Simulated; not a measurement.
## Run report: Na, geometry relaxation

The run: geometry relaxation of Na (2 atoms in the cell). Method and program: DFT PBEsol, scalar-relativistic, plane waves, PAW, no spin polarisation.

The structure derives from an entry of the Crystallography Open Database. Figures and captions count atoms from 1; the log counts them from 0 in places.

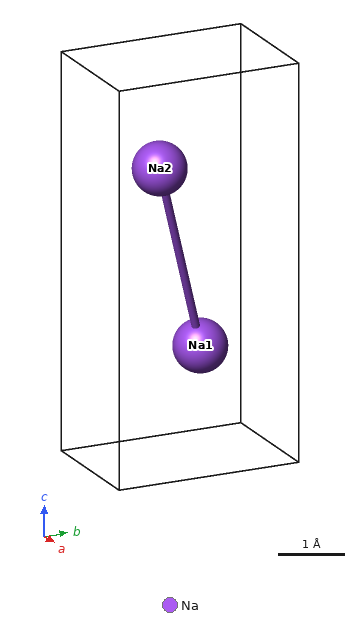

Figure 1. The input geometry (ball-and-stick view of the cell of the calculation, seen slightly off an axis; atoms are numbered from 1 in the order of the input). Near neighbours in the crystal (not all of them lie inside the picture): Na has 12 Na at 3.77 Å.

Input:
```yaml
crystal:
  lattice:
    - [3.767, 0.0, 0.0]
    - [-1.8835, 3.2623176961, 0.0]
    - [0.0, 0.0, 6.154]
  atoms:
    - { symbol: Na, position: [0.3333333333, 0.6666666667, 0.25] }
    - { symbol: Na, position: [0.6666666667, 0.3333333333, 0.75] }
basis:
  ecutwfc: 420
kpoints:
  mp_grid: { grid: [15, 15, 8] }
hamiltonian:
  xc: pbesol
scf:
  occupations: { method: gaussian, width: 0.1 }
output:
  forces: true
  stress: true
  eigenvalues: true
  write_density: true
  write_potential: true
  elf: true
  volumetric_format: npy
relax:
  adjacent_minimum: "off"
  f_tol: 0.005
  max_steps: 80
  cell: { stress_tol: 0.05 }
```

Run on 1 thread of Arm Neoverse N1, 60 GiB of memory available, shared host.

Launch command:
```bash
dft run input.yaml --threads 1 --pin off --max-ram 2560MiB --backend cpu --events-out ev --progress --plain --runs-dir out
```

What the program printed:
```
Engine: dft, aarch64-unknown-linux-gnu
Pseudopotentials: kind: paw
Pseudopotential: Na, paw, valence charge 9, recommended cutoff 420 eV (normal), Na.paw
Functional definition: PBEsol
  exchange = pbesol_x
  correlation = pbesol_c
Crystal: 2 atoms, lattice volume = 75.627 Å³
Basis set: ecut = 420 eV, 1473 PW (Γ), exchange–correlation on 54×54×90 points (8 copies of the dense FFT grid, shifted against one another)
Bands: 13, of which v1, the nominal top of the filled ones, is band 9 counted from 1 (8 counted from 0)
Symmetry: 24 space group operations
Space group: P63/mmc (ITA 194), of the structure as read, at distance tolerance 4.2e-5 Å
k-points: 135 of 1800
Non-local potential: Na, projectors of the file, l = 0: 3, l = 1: 2, l = 2: 1
PAW form: soft (Blöchl's): semilocal exchange-correlation on the pseudo side does not see the compensation charge
PAW frozen core: Na, regenerated for the run's functional, and the local potential with it (the file was generated under x = pbe(κ = 0.804, μ = 0.2195149727645171), c = pbe(β = 0.06672455060314922))
PAW one-centre angular grid: Na, 110 points (default); XC on 64 Gauss nodes
Initial density: superposition of atomic densities (neutral atoms: chi_scale 0, normalization atom), corrected by the library's trained network
Initial wavefunctions: pseudopotential atomic-orbital guess
Functional: x = pbesol(κ = 0.804, μ = 0.12345679012345678), c = pbesol(β = 0.046)
SCF iter   1: F=—  HF=-2951.738610 eV  |F-HF|=—  |Δ(HF+E_count)|=         —  Δρ=1.57e-3  dr2=8.64e-4  ethr=1.77e-3  ⟨swp⟩=4.1  Hψ=8832  notcnv=0
preconditioner: auto → Kerker (q_TF=auto, 2.148 Å⁻¹)  [metal: Δε(μ)=0.008 eV  Ē_g=4.770 eV  σ=0.100 eV  W_gap=0.05  n_scr=10 (ndim 8)  ℏωp=6.0 eV  f_vac=0.000  D(μ)=1.20/eV (n_scr^D=2)]
SCF iter   2: F=—  HF=-2951.737247 eV  |F-HF|=—  |Δ(HF+E_count)|=   1.36e-3  Δρ=6.15e-4  dr2=1.96e-4  ethr=4.80e-6  ⟨swp⟩=2.7  Hψ=3988  notcnv=0
SCF iter   3: F=—  HF=-2951.737219 eV  |F-HF|=—  |Δ(HF+E_count)|=   2.76e-5  Δρ=1.82e-4  dr2=2.52e-5  ethr=1.09e-6  ⟨swp⟩=2.0  Hψ=2813  notcnv=0  defer=2
SCF iter   4: F=—  HF=-2951.737239 eV  |F-HF|=—  |Δ(HF+E_count)|=   1.98e-5  Δρ=2.56e-4  dr2=1.95e-5  ethr=1.40e-7  ⟨swp⟩=2.0  Hψ=2864  notcnv=0  defer=1
SCF iter   5: F=—  HF=-2951.737220 eV  |F-HF|=—  |Δ(HF+E_count)|=   1.91e-5  Δρ=2.05e-5  dr2=1.65e-7  ethr=1.08e-7  ⟨swp⟩=2.0  Hψ=2813  notcnv=0  defer=2
SCF iter   6: F=-2951.737220 eV  HF=-2951.737220 eV  |F-HF|=8.90e-10  |Δ(HF+E_count)|=   3.19e-8  Δρ=2.00e-6  dr2=3.86e-9  ethr=5.56e-10  ⟨swp⟩=8.4  Hψ=11718  notcnv=0
SCF 1 converged in 6 iterations: F = -2951.737220 eV  dr2 = 3.86e-9
  greatest PAW one-centre occupation: 0.999 electrons in one spin orbital (limit 2), on the Na atom at site 1 (counted from 0), in its partial waves of l = 0
relax step   1: F+E_penalty+E_count = -2951.73722007 eV  Δ(F+E_penalty+E_count) = +0.000e0 eV  max|allowed force component| = 5.873e-20 eV/Å  Δτ_max = 0.0000 Å  P = -0.281 GPa  Ω = 75.627 Å³  (6 SCF iters, dr2 threshold 1.00e-7 eV, accepted)
Crystal: 2 atoms, lattice volume = 75.062 Å³
Initial density: handed on by an earlier stage of this run
Initial wavefunctions: those handed on with the density
iter 1 solved again at ethr=1.63e-8 eV; its pass at ethr=3.10e-3 eV (dr2=2.93e-6 eV) is discarded
SCF iter   1: F=—  HF=-2951.738129 eV  |F-HF|=—  |Δ(HF+E_count)|=         —  Δρ=3.68e-5  dr2=1.44e-6  ethr=1.63e-8  ⟨swp⟩=3.5  Hψ=13191  notcnv=0
preconditioner: auto → Kerker (q_TF=auto, 2.150 Å⁻¹)  [metal: Δε(μ)=0.008 eV  Ē_g=4.791 eV  σ=0.100 eV  W_gap=0.04  n_scr=10 (ndim 8)  ℏωp=6.1 eV  f_vac=0.000  D(μ)=1.20/eV (n_scr^D=2)]
SCF iter   2: F=—  HF=-2951.738130 eV  |F-HF|=—  |Δ(HF+E_count)|=   1.60e-6  Δρ=2.11e-5  dr2=6.07e-7  ethr=7.99e-9  ⟨swp⟩=2.0  Hψ=2565  notcnv=0
SCF iter   3: F=-2951.738130 eV  HF=-2951.738130 eV  |F-HF|=2.97e-8  |Δ(HF+E_count)|=   2.66e-7  Δρ=6.80e-6  dr2=7.22e-8  ethr=1.11e-9  ⟨swp⟩=5.9  Hψ=9156  notcnv=0
SCF 2 converged in 3 iterations: F = -2951.738130 eV  dr2 = 7.22e-8
relax step   2: F+E_penalty+E_count = -2951.73813017 eV  Δ(F+E_penalty+E_count) = -9.101e-4 eV  max|allowed force component| = 9.035e-20 eV/Å  Δτ_max = 0.0000 Å  P = -0.230 GPa  Ω = 75.062 Å³  energy of the carried Pulay correction = +3.434e-6 eV  (3 SCF iters, dr2 threshold 2.00e-7 eV, accepted)
Crystal: 2 atoms, lattice volume = 72.632 Å³
Basis set: ecut = 420 eV, 1389 PW (Γ), exchange–correlation on 54×54×90 points (8 copies of the dense FFT grid, shifted against one another)
iter 1 solved again at ethr=1.75e-7 eV; its pass at ethr=3.10e-3 eV (dr2=3.15e-5 eV) is discarded
SCF iter   1: F=—  HF=-2951.739860 eV  |F-HF|=—  |Δ(HF+E_count)|=         —  Δρ=1.72e-4  dr2=3.14e-5  ethr=1.75e-7  ⟨swp⟩=2.5  Hψ=13755  notcnv=0
preconditioner: auto → Kerker (q_TF=auto, 2.162 Å⁻¹)  [metal: Δε(μ)=0.005 eV  Ē_g=4.887 eV  σ=0.100 eV  W_gap=0.03  n_scr=10 (ndim 8)  ℏωp=6.2 eV  f_vac=0.000  D(μ)=1.19/eV (n_scr^D=2)]
SCF iter   2: F=—  HF=-2951.739850 eV  |F-HF|=—  |Δ(HF+E_count)|=   1.00e-5  Δρ=1.00e-4  dr2=1.35e-5  ethr=1.74e-7  ⟨swp⟩=2.0  Hψ=2565  notcnv=0
SCF iter   3: F=—  HF=-2951.739844 eV  |F-HF|=—  |Δ(HF+E_count)|=   5.67e-6  Δρ=3.19e-5  dr2=1.52e-6  ethr=7.51e-8  ⟨swp⟩=1.0  Hψ=1755  notcnv=0
SCF iter   4: F=-2951.739844 eV  HF=-2951.739844 eV  |F-HF|=1.65e-8  |Δ(HF+E_count)|=   3.88e-7  Δρ=9.76e-6  dr2=6.43e-8  ethr=8.58e-10  ⟨swp⟩=5.7  Hψ=10274  notcnv=0
SCF 3 converged in 4 iterations: F = -2951.739844 eV  dr2 = 6.43e-8
relax step   3: F+E_penalty+E_count = -2951.73984392 eV  Δ(F+E_penalty+E_count) = -1.714e-3 eV  max|allowed force component| = 5.331e-19 eV/Å  Δτ_max = 0.0000 Å  P = +0.013 GPa  Ω = 72.632 Å³  energy of the carried Pulay correction = +1.847e-5 eV  (4 SCF iters, dr2 threshold 1.54e-7 eV, accepted)
Basis set: ecut = 420 eV, 1389 PW (Γ), exchange–correlation on 50×50×90 points (8 copies of the dense FFT grid, shifted against one another)
Initial wavefunctions: pseudopotential atomic-orbital guess (no wavefunctions were taken with the density)
iter 1 solved again at ethr=6.91e-8 eV; its pass at ethr=3.10e-3 eV (dr2=1.24e-5 eV) is discarded
SCF iter   1: F=—  HF=-2951.739816 eV  |F-HF|=—  |Δ(HF+E_count)|=         —  Δρ=1.39e-5  dr2=8.03e-8  ethr=6.91e-8  ⟨swp⟩=3.4  Hψ=13531  notcnv=0
SCF iter   2: F=—  HF=-2951.739814 eV  |F-HF|=—  |Δ(HF+E_count)|=   1.92e-6  Δρ=6.92e-6  dr2=3.27e-8  ethr=4.46e-10  ⟨swp⟩=2.3  Hψ=2647  notcnv=0
SCF iter   3: F=—  HF=-2951.739814 eV  |F-HF|=—  |Δ(HF+E_count)|=   7.52e-9  Δρ=1.94e-6  dr2=5.65e-9  ethr=1.82e-10  ⟨swp⟩=1.0  Hψ=1755  notcnv=0
SCF iter   4: F=—  HF=-2951.739814 eV  |F-HF|=—  |Δ(HF+E_count)|=  2.62e-10  Δρ=4.17e-7  dr2=2.06e-10  ethr=3.14e-11  ⟨swp⟩=1.0  Hψ=1755  notcnv=0
SCF iter   5: F=-2951.739814 eV  HF=-2951.739814 eV  |F-HF|=1.64e-11  |Δ(HF+E_count)|=  1.55e-11  Δρ=2.26e-7  dr2=1.99e-11  ethr=1.00e-12  ⟨swp⟩=3.4  Hψ=7687  notcnv=0
SCF 4 converged in 5 iterations: F = -2951.739814 eV  dr2 = 1.99e-11
relax step   4: F+E_penalty+E_count = -2951.73981371 eV  Δ(F+E_penalty+E_count) = +3.021e-5 eV  max|allowed force component| = 4.563e-19 eV/Å  Δτ_max = 0.0000 Å  P = +0.015 GPa  Ω = 72.632 Å³  stress off target by 1.77e-2 GPa  SCF on the basis re-selected at this cell (its energy is not comparable with the rows above)  (5 SCF iters)
```

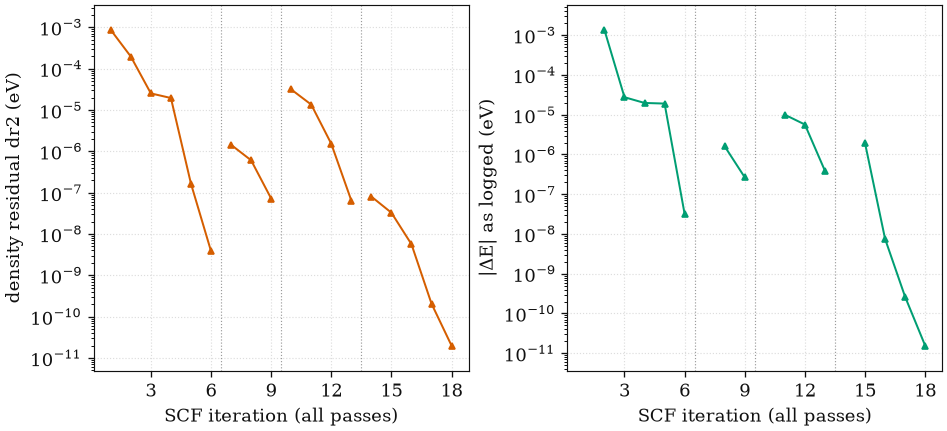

Figure 2. Convergence of the self-consistent field: density residual dr2 and size of the energy change against the SCF iteration. The dotted lines part the SCF passes of the relaxation: geometry steps, rejected trials and re-solves on a re-selected basis. The passes take 6, 3, 4 and 5 iterations.

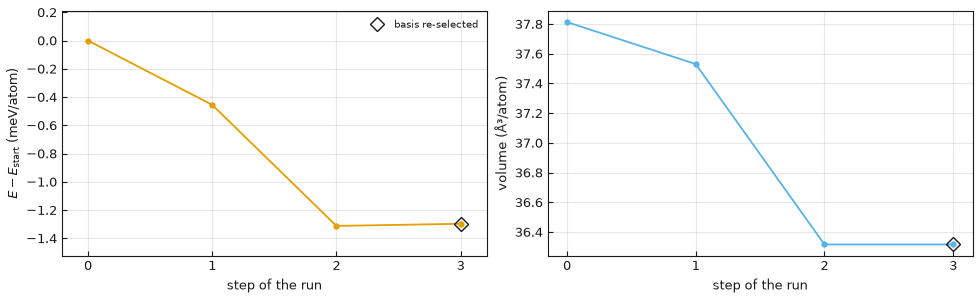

Figure 3. Progress of the relaxation, step by step (the first geometry is step 0 here and step 1 in the log).

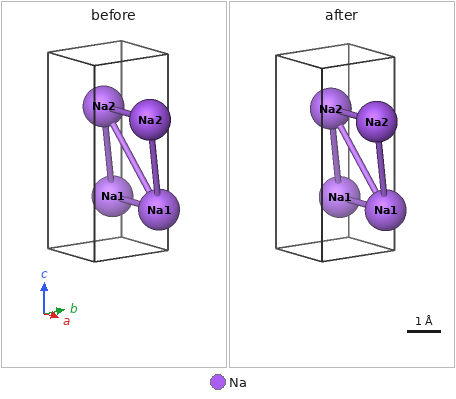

Figure 4. Before (left) and after (right) the relaxation, at one scale (ball-and-stick view of the cell of the calculation, repeated 2 × 1 × 1, seen slightly off an axis). The atoms keep their places relative to the cell (all moves are under 0.005 Å). Cell: a = b 3.767 → 3.720 Å (−1.3 %), c 6.154 → 6.062 Å (−1.5 %). Volume −4.0 %. Among the contacts that change: Na1–Na2 3.768 → 3.715 Å, Na1–Na1 3.767 → 3.720 Å. The space group stays P6_3/mmc (No. 194). The energy falls by 1.3 meV per atom in 2 geometry steps. All forces vanish by symmetry, so only the cell relaxes. The pressure goes from −0.28 to 0.01 GPa. A last SCF at the same geometry on a re-selected plane-wave basis shifts the energy by +0.0 meV per atom. (Atoms are counted from 1 in the order of the input.)

```
basis re-selected at this cell: Δ(F+E_penalty+E_count) = +3.021e-5 eV, ΔP = +0.001 GPa vs the last step (what re-selecting the basis moved, of the pressure what is left beyond the Pulay correction that the steps carried, after the strain that the cell walked since its last selection, with what the two solves' SCF thresholds leave and, on support functions, any second-order correction that the steps lacked; it is no measure of the basis error at this ecutwfc). The dense FFT grid was sized anew with the basis: this SCF ran on 25×25×45 points, the steps before it on 27×27×45, so part of this shift can come from that change (see relax.cell in the input reference). This SCF's stress stands 1.77e-2 GPa from its target on what of the cell is left free (relax.cell.stress_tol is 5.00e-2 GPa) and its largest allowed force component is 4.56e-19 eV/Å (relax.f_tol is 5.00e-3 eV/Å): within both
SCF converged after 5 iterations
Free energy (F): -2951.739814 eV
Harris-Foulkes:  -2951.739814 eV  (|F-HF|=1.64e-11)
Internal energy: -2951.733876 eV  (E = F + TS)
E sigma→0 (E₀):  -2951.736845 eV
Entropy (-TS):   -0.005938 eV (-2.969 meV/atom)
Fermi energy:    1.820472 eV
--- Per-component energies (eV) ---
  E_band       = -478.362172
  E_kinetic    = 240.416608
  E_local      = -2874.027204  (includes V_loc(G=0)·N_el)
  E_nonlocal   = 231.745913
  E_hartree    = 1049.502338
  E_xc         = -75.333241
  E_vxc        = -97.372826  (∫ρ·V_xc dr)
  E_paw        = -506.902862  (= ΣΔE_a)
  E_vpaw       = -78.129487  (= ΣTr[D̂ρ^β])
  E_aug_tail   = -0.000042  (compensation charges beyond the density's cutoff)
  E_ewald      = -1017.244774
  E_core_change = 0.109388  (= ΣΔE_core)
  E_smearing   = -0.005938  (= −TS)
  E_closure    = -0.000000  (closes the sum)
  Σ components = -2951.739814   (vs F -2951.739814, Δ=0.00e0)
--- Forces (eV/Å), atoms counted from 1 ---
  atom   1  Na     0.00000000    -0.00000000     0.00000000
  atom   2  Na    -0.00000000     0.00000000    -0.00000000
  max |Σ_I F_I| component: 3.61e-20 eV/Å
--- Stress (GPa, compression-positive) ---
        0.017708      -0.000000      -0.000000
       -0.000000       0.017708      -0.000000
       -0.000000      -0.000000       0.009300
  P = ⅓ Tr σ = 0.0149 GPa (0.149 kbar)
--- Band table (eV; the first three rows and the last of 135) ---
  k-point 0: bands = ["-50.8990", "-50.8969", "-23.0039", "-22.9710", "-22.9710", "-22.9656", "-22.9656", "-22.9655", "-1.5128", "2.3579", "2.8066", "11.8699", "11.8699"]
  k-point 1: bands = ["-50.8989", "-50.8970", "-23.0024", "-22.9708", "-22.9708", "-22.9669", "-22.9658", "-22.9658", "-1.4467", "1.6210", "3.6551", "11.8238", "11.9188"]
  k-point 2: bands = ["-50.8987", "-50.8972", "-22.9983", "-22.9711", "-22.9702", "-22.9702", "-22.9664", "-22.9664", "-1.2492", "0.8119", "4.7988", "10.3920", "12.0599"]
  k-point 134: bands = ["-50.8964", "-50.8964", "-22.9960", "-22.9960", "-22.9883", "-22.9883", "-22.9727", "-22.9727", "3.8896", "3.8896", "4.0481", "4.0481", "4.9858"]
--- Relaxed structure (3 steps of the walk, 3 accepted, 1 SCFs on fresh bases) ---
  F+E_penalty+E_count = -2951.73981371 eV   max|allowed force component| = 4.563e-19 eV/Å   (the final SCF, on the basis selected at the relaxed cell)
  cell:  # Å, volume = 72.6322 Å³
    - [3.7196436273474633, 0.0, -1.1437165145960177e-34]
    - [-1.8598218136737317, 3.2213058743078014, -1.6640365118635496e-18]
    - [-1.868444765271146e-34, -3.1390200612035895e-18, 6.061721571801624]
  atoms:
    - { symbol: Na, position: [0.33333333333333337, 0.6666666666666667, 0.25] }
    - { symbol: Na, position: [0.6666666666666667, 0.33333333333333337, 0.7500000000000001] }
```

Trajectory as extended XYZ (Å, eV, eV/Å), 4 frames, from step=1 to step=4:
```
2
Lattice="3.7670 0.0000 0.0000 -1.8835 3.2623 0.0000 0.0000 0.0000 6.1540" Properties=species:S:1:pos:R:3:forces:R:3 step=1 energy=-2951.73722 pressure_GPa=-0.28
Na    0.0000    2.1749    1.5385    0.0000   0.0000   0.0000
Na    1.8835    1.0874    4.6155    0.0000   0.0000   0.0000
2
Lattice="3.7581 0.0000 0.0000 -1.8790 3.2546 0.0000 0.0000 0.0000 6.1370" Properties=species:S:1:pos:R:3:forces:R:3 step=2 energy=-2951.73813 pressure_GPa=-0.23
Na    0.0000    2.1697    1.5342    0.0000   0.0000   0.0000
Na    1.8790    1.0849    4.6027    0.0000   0.0000   0.0000
2
Lattice="3.7196 0.0000 0.0000 -1.8598 3.2213 0.0000 0.0000 0.0000 6.0617" Properties=species:S:1:pos:R:3:forces:R:3 step=3 energy=-2951.73984 pressure_GPa=0.01
Na    0.0000    2.1475    1.5154    0.0000   0.0000   0.0000
Na    1.8598    1.0738    4.5463    0.0000   0.0000   0.0000
2
Lattice="3.7196 0.0000 0.0000 -1.8598 3.2213 0.0000 0.0000 0.0000 6.0617" Properties=species:S:1:pos:R:3:forces:R:3 step=4 energy=-2951.73981 pressure_GPa=0.01
Na    0.0000    2.1475    1.5154    0.0000   0.0000   0.0000
Na    1.8598    1.0738    4.5463    0.0000   0.0000   0.0000
```

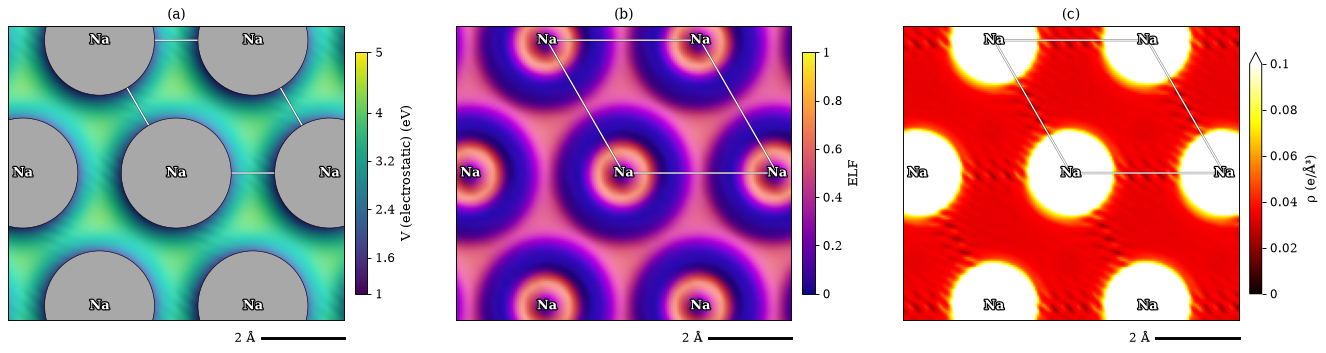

Figure 5. (a) electrostatic potential energy of an electron; (b) ELF; (c) valence pseudo-density on the (001) plane of the conventional cell. Grey discs, where drawn, cover atomic cores. The section cuts through Na sites. Na–Na (3.72 Å): the density is about 0.02 e/Å³ at the midpoint; the ELF is about 0.45 at the midpoint, which marks nearly free electrons, as in a simple metal. Away from the nuclei the density in this plane falls to 0.02 e/Å³ at its lowest. The ELF has a maximum of about 0.55 in the space between the atoms. The strong features right at Na lie inside the PAW spheres (semicore, d or f shells) and say nothing about bonding. Outside the cores the potential energy rises away from the atoms and is highest about 2.1 Å from the nearest atoms; outside the discs it spans about 2 eV, and its zero is arbitrary. The fields are those of the smooth PAW valence density.

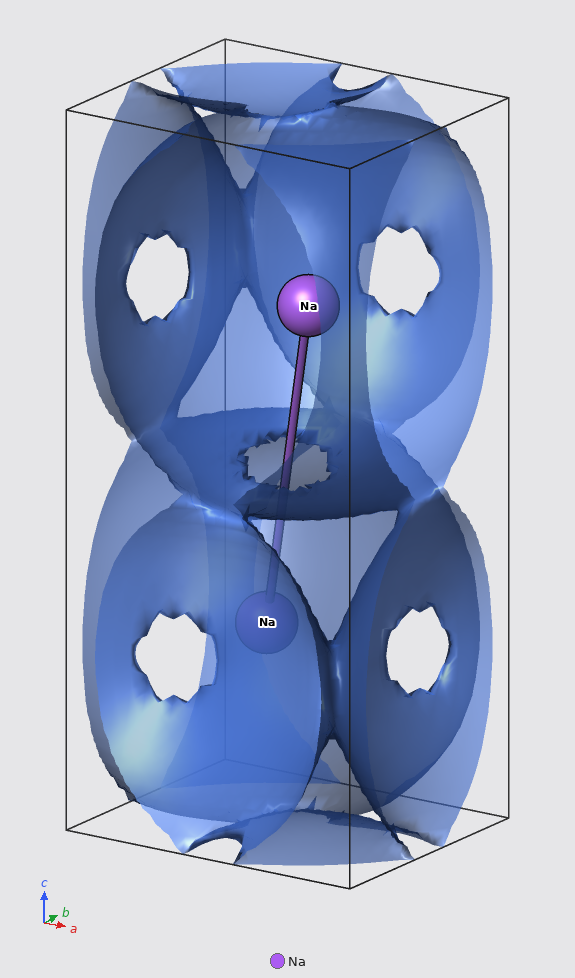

Figure 6. Isosurface of the electron localisation function at 0.45 (blue), seen slightly off an axis. Core shells and regions of very low density are left out. Sticks mark near contacts. The outline is the cell set on symmetry axes. Values along some short contacts: Na–Na (3.71 Å): the ELF is about 0.45 at the midpoint, which marks nearly free electrons, as in a simple metal.

Summary:

- outcome: converged
- space group (tolerance 0.01 Å): P6₃/mmc (194)
- electrons treated: 18
- free energy: −2951.7398 eV
- Fermi energy: 1.820 eV
- gap on the k-point mesh: none (metallic)
- pressure: 0.01 GPa
- final volume: 72.63 Å³
- largest force (length of the vector) at the end: under 0.001 eV/Å
- final cell: a = 3.720 Å, b = 3.720 Å, c = 6.062 Å, α = 90.00°, β = 90.00°, γ = 120.00°
- wall time: 48 s
- peak memory: 0.47 GiB
